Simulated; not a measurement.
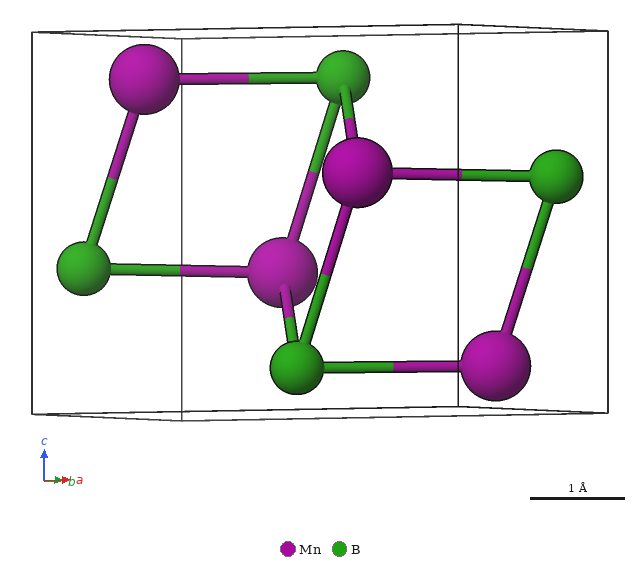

Phonons of a crystal of MnB, at the zone centre. Style: ball-and-stick. Shown: the cell of the calculation, from a free direction.

Theory: DFT PBE, scalar-relativistic, plane waves, PAW.

Input
```yaml
crystal:
  lattice:
    - [5.4400473762, 0.0, 0.0]
    - [0.0, 2.9791325686, 0.0]
    - [0.0, 0.0, 4.1070828381]
  atoms:
    - { symbol: Mn, position: [0.6757186682, 0.25, 0.6228457202], spin: -1.96 }
    - { symbol: Mn, position: [0.8242813318, 0.75, 0.1228457202], spin: -1.96 }
    - { symbol: Mn, position: [0.1757186682, 0.25, 0.8771542798], spin: -1.96 }
    - { symbol: Mn, position: [0.3242813318, 0.75, 0.3771542798], spin: -1.96 }
    - { symbol: B, position: [0.5336778454, 0.25, 0.1151366624] }
    - { symbol: B, position: [0.9663221546, 0.75, 0.6151366624] }
    - { symbol: B, position: [0.0336778454, 0.25, 0.3848633376] }
    - { symbol: B, position: [0.4663221546, 0.75, 0.8848633376] }
basis:
  ecutwfc: 420
kpoints:
  mp_grid: { grid: [8, 12, 10] }
hamiltonian:
  xc: pbe
scf:
  occupations: { method: gaussian, width: 0.2 }
output:
  eigenvalues: true
  populations: true
magnetization:
  spin_polarized: true
phonons:
  method: dfpt
  eigenvectors: true
```

Launched with:
```bash
dft run input.yaml --threads 1 --pin off --max-ram 2560MiB --backend cpu --events-out ev --progress --plain --runs-dir out
```

The frequencies depend somewhat on the k-mesh and the smearing.

**List the optical modes.**

The calculation's cell holds 8 atoms, so there are 21 optical modes, in 19 levels when close ones are counted together. No level is unstable.

```csv
level,symmetry,frequency (cm⁻¹),activity
1,B₃g,232,Raman-active
2,B₁u,247,infrared-active
3,A_g,252,Raman-active
4,B₃u,264,infrared-active
5,A_g,265,Raman-active
6,A_u,281,silent
7,B₁g,283,Raman-active
8,B₂g,298,Raman-active
9,B₂g,327,Raman-active
10,A_u,474,silent
11,B₂u,500,infrared-active
12,B₃u,512,infrared-active
13,B₁u,526,infrared-active
14,A_g,543,Raman-active
15,B₃u,574,infrared-active
16,B₁u,578,infrared-active
17,B₂g,608,Raman-active
18,two close modes,635,not assigned
19,two close modes,760,not assigned
```

In this calculation the crystal has no gap, so free carriers would screen its infrared response.

The displacement patterns (one member of each degenerate set), 6 of the levels:

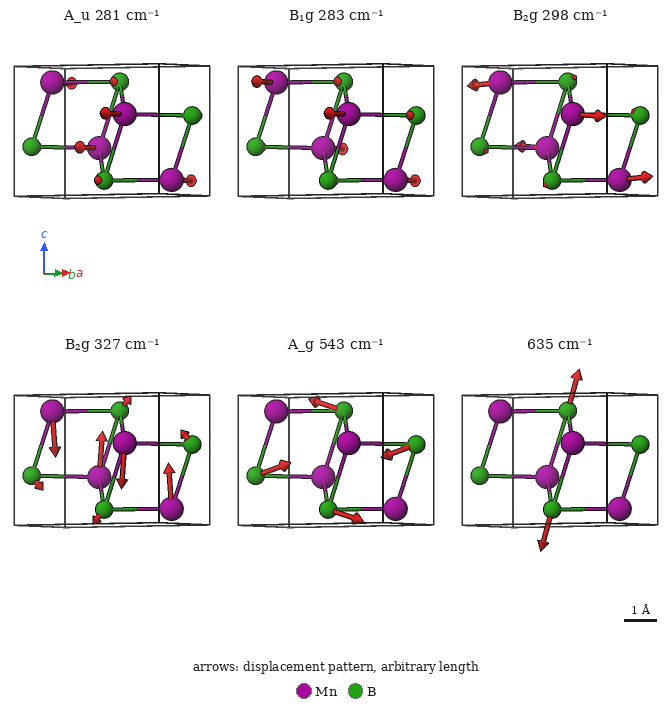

The PBE phonon run behind this needed 30 min on one thread of AMD EPYC 9R45 (Zen 5), with a peak memory of 2.2 GiB. The host was shared, so the time is rough. The program was a development build.
